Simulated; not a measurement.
## Electronic structure of KCo2Se2 in real space

Input

```
crystal:
  lattice:
    - [-1.9090232862, 1.9090232862, 6.5341038334]
    - [1.9090232862, -1.9090232862, 6.5341038334]
    - [1.9090232862, 1.9090232862, -6.5341038334]
  atoms:
    - { symbol: Se, position: [0.650926, 0.650926, 0.0] }
    - { symbol: Se, position: [0.349074, 0.349074, 0.0] }
    - { symbol: Co, position: [0.75, 0.25, 0.5], spin: 2.0 }
    - { symbol: Co, position: [0.25, 0.75, 0.5], spin: 2.0 }
    - { symbol: K, position: [0.0, 0.0, 0.0] }
hamiltonian:
  xc: pbe
  pseudopotentials: { kind: paw }
magnetization:
  spin_polarized: true
kpoints:
  mp_grid: { grid: [10, 10, 10] }
scf:
  occupations: { method: fermi_dirac, width: 0.05 }
output:
  forces: true
  stress: true
  eigenvalues: true
  write_density: true
  write_potential: true
  elf: true
  volumetric_format: npy
```

Command:

```sh
dft run input.yaml --threads 2 --pin off --max-ram 5120MiB --backend cpu --events-out ev --progress --plain --runs-dir out
```

Below, planes, directions and counts refer to the conventional cell (a = 3.82 Å, b = 3.82 Å, c = 13.07 Å, α = 90.00°, β = 90.00°, γ = 90.00°).

Space group I4/mmm; a cell that goes back to a database of computed crystals (as listed there, or changed since), not necessarily the ambient phase; not relaxed (largest force 0.6 eV/Å); computed pressure about 4 GPa in this cell; spin-polarised.

These are results of an electronic-structure code, Kohn-Sham DFT of a periodic cell, PBE, built-in PAW, not measurements.

The density is the valence pseudo-density of a PAW calculation; it isn't the true density close to the nuclei.

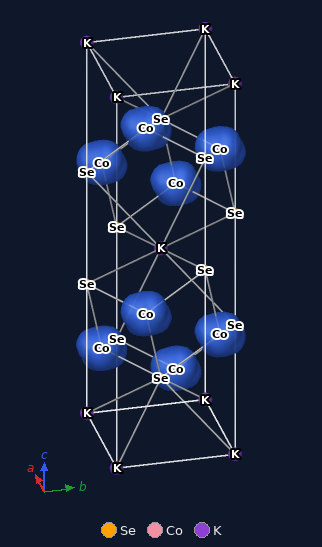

Figure 1. Isosurfaces of the spin density (up minus down) at +0.08 (blue) and −0.08 e/Å³ (red), seen at an oblique angle. Sticks mark near contacts.

Describe the spin distribution.

The largest spin moments sit on Co: +0.8 μB (×4) in one cell of 10 atoms: parallel moments (a ferromagnetic arrangement) in this solution. The cell of the calculation (5 atoms) carries 1.8 μB of net spin moment. Only one sign reaches the isovalue.

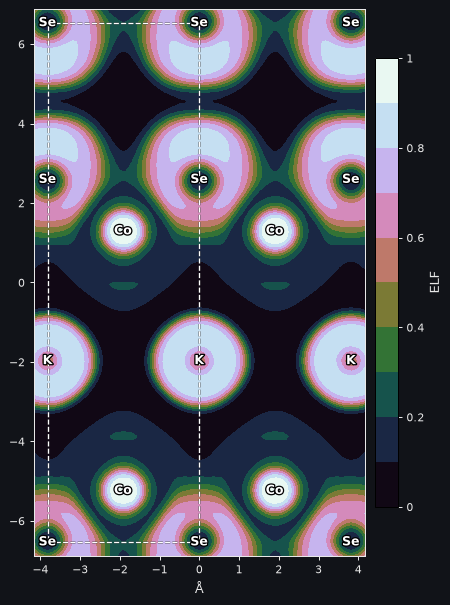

Figure 2. ELF on the (100) plane of the conventional cell.

Interpret the plot.

- The plane passes through Se, Co and K nuclei.
- Co–Se (2.31 Å): the ELF is about 0.45 at the midpoint.
- The features right at Co and K lie inside the PAW spheres, where the map follows smoothed inner orbitals and isn't to be read closely.

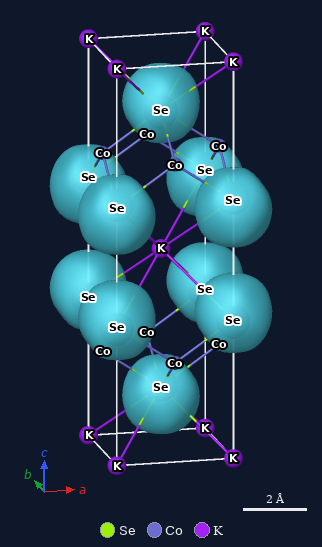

Figure 3. Isosurface of the electron localisation function at 0.6 (cyan), seen slightly off an axis. Core shells and regions of very low density are left out. Sticks mark near contacts.

Identify the bonds, lone pairs and shells in this picture.

The ELF exceeds this value in four regions wrapped around Se (the valence shell of each), counted in one cell of 10 atoms. Any copies at cell faces, edges or corners count once. Along the contacts the grid gives the following. K–Se (3.34 Å): the ELF is about 0.10 at the midpoint: no localised pair shows between them.

Does the calculation make it a metal, or give it a gap?

It has no gap at the Fermi level in this calculation; for some compounds with open d or f shells that is a failure of the functional, or of the magnetic order tried, and not a property.

The PBE single point behind this (5 atoms in its input) took 35 s of wall time on 2 threads of Intel Xeon at 2.6 GHz (Ice Lake), with a peak memory of 0.92 GiB. The host was shared, and the program was a development build.
